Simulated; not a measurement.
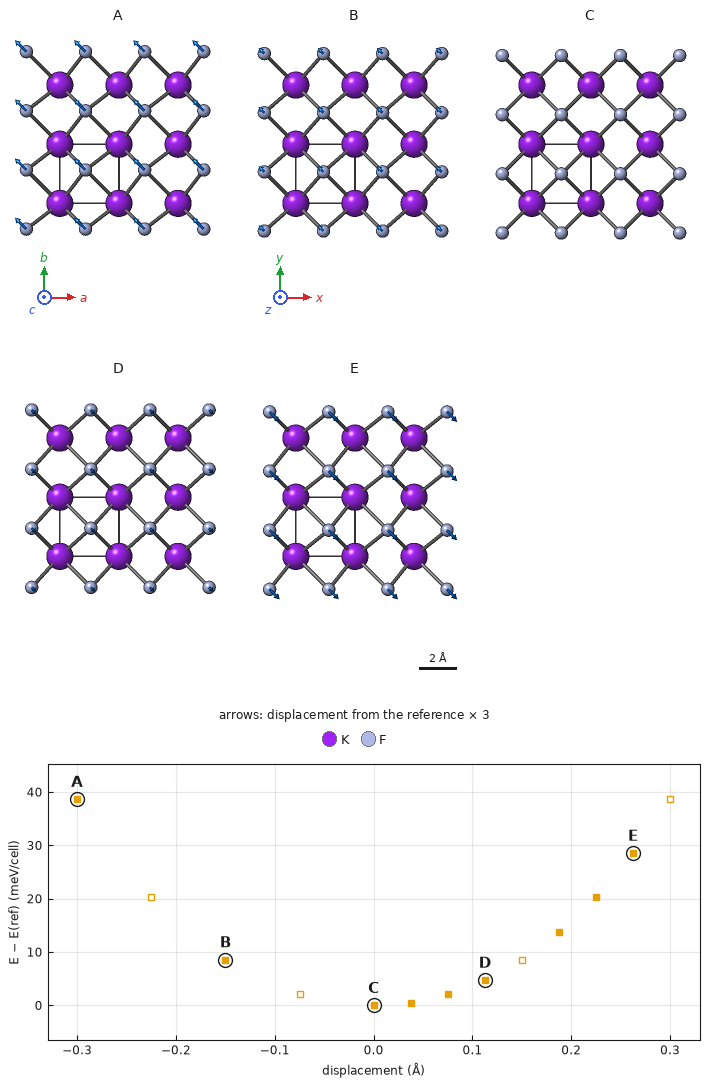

Solid KF (Pm-3m): the whole F sublattice is shifted rigidly, along Cartesian [1 -1 0], all else fixed. The lettered frames are marked on the plot. Hollow markers are points alike by symmetry, not computed again. Style: ball-and-stick. Shown: the cell of the calculation, repeated 2 × 2 × 2 with one cell outlined, along the c axis. Blue arrows: displacements from the reference.

Level of theory: DFT PBE, scalar-relativistic, plane waves, PAW. Settings: plane-wave cutoff 420 eV; k-point mesh 8 × 8 × 8; occupations gaussian; smearing width 0.05 eV; no spin polarisation. Energies (free energies at the smearing named) are counted from the cell as listed in its source, which wasn't relaxed.

Q: What does the scan show?

A: The lowest computed point lies at the displacement 0.00 Å (0.0 meV/cell). At the ends of the scan the energy is 38.7 meV/cell (−0.30 Å) and 38.7 meV/cell (0.30 Å). A fit over the points gives a curvature at zero of about 0.74 eV/Å² per cell. The well is symmetric. At the highest point the shortest interatomic distance is 2.58 Å, against 2.82 Å in the reference. The distortion takes the space group from Pm-3m to Amm2.

Run times: 9 of the runs behind this (PBE single point; inputs of 2 atoms) took 1.4 to 5.8 s of wall time each (median 4.7 s), on one thread (processor not recorded). The program was a development build.
